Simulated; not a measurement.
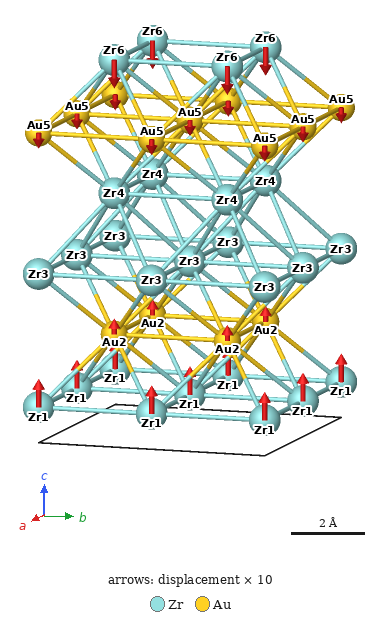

This is a relaxation of a slab of composition Zr$_{2}$Au (cut from the I4/mmm phase). The starting structure is drawn; red arrows show the displacements, magnified 10 times.

Style: ball-and-stick. Shown: the 2 × 2 repeat of the cell, outlined in the plane, without the vacuum, slightly off an axis.

The slab is the (0 0 1) face of Zr2Au.

Computed with DFT PBE, scalar-relativistic, plane waves, PAW.

The input:
```yaml
crystal:
  lattice:
    - [3.3085393866, 0.0, 0.0]
    - [0.0, 3.3085393866, 0.0]
    - [0.0, 0.0, 24.5911301015]
  atoms:
    - { symbol: Zr, position: [0.0, 0.0, 0.3049880168] }
    - { symbol: Au, position: [0.5, 0.5, 0.3812084749] }
    - { symbol: Zr, position: [0.0, 0.0, 0.457428933] }
    - { symbol: Zr, position: [0.5, 0.5, 0.542571067] }
    - { symbol: Au, position: [0.0, 0.0, 0.6187915251] }
    - { symbol: Zr, position: [0.5, 0.5, 0.6950119832] }
basis:
  ecutwfc: 420
kpoints:
  mp_grid: { grid: [10, 10, 1] }
hamiltonian:
  xc: pbe
scf:
  occupations: { method: gaussian, width: 0.1 }
output:
  forces: true
  eigenvalues: true
  write_density: true
  write_potential: true
  elf: true
  volumetric_format: npy
relax:
  adjacent_minimum: "off"
  f_tol: 0.02
  max_steps: 60
efield:
  axis: 3
  dipole_correction: true
  ramp_width: 0.04
```

Launched with:
```bash
dft run input.yaml --threads 2 --pin off --max-ram 5632MiB --backend cpu --events-out ev --progress --plain --runs-dir out
```

Which element moves most?

Answer. Zirconium: up to 0.080 Å, against 0.045 Å for gold.

What did the optimiser do to the structure, and how much energy did it gain?

Answer. Over 2 accepted moves (3 points after the start) the energy falls by 14.5 meV per cell of the calculation. Largest force component: 0.18 eV/Å at the start, 0.02 eV/Å at the end. 1 step only repeated the SCF at the same geometry. The largest moves relative to the layer's centre, 0.080 Å, are those of Zr1 and Zr6. Zr1 goes along the normal (+c). By element the largest moves are Zr 0.080 Å, Au 0.045 Å. The cell stays as it was. Among the contacts that change: Au2–Zr3 2.998 → 2.971 Å, Au5–Zr6 2.998 → 2.976 Å.

The PBE relaxation behind this (6 atoms in its input) took 53 s on 2 threads of Arm Neoverse V2, with a peak memory of 0.62 GiB. The host was shared, so the time is rough. The program was a development build.
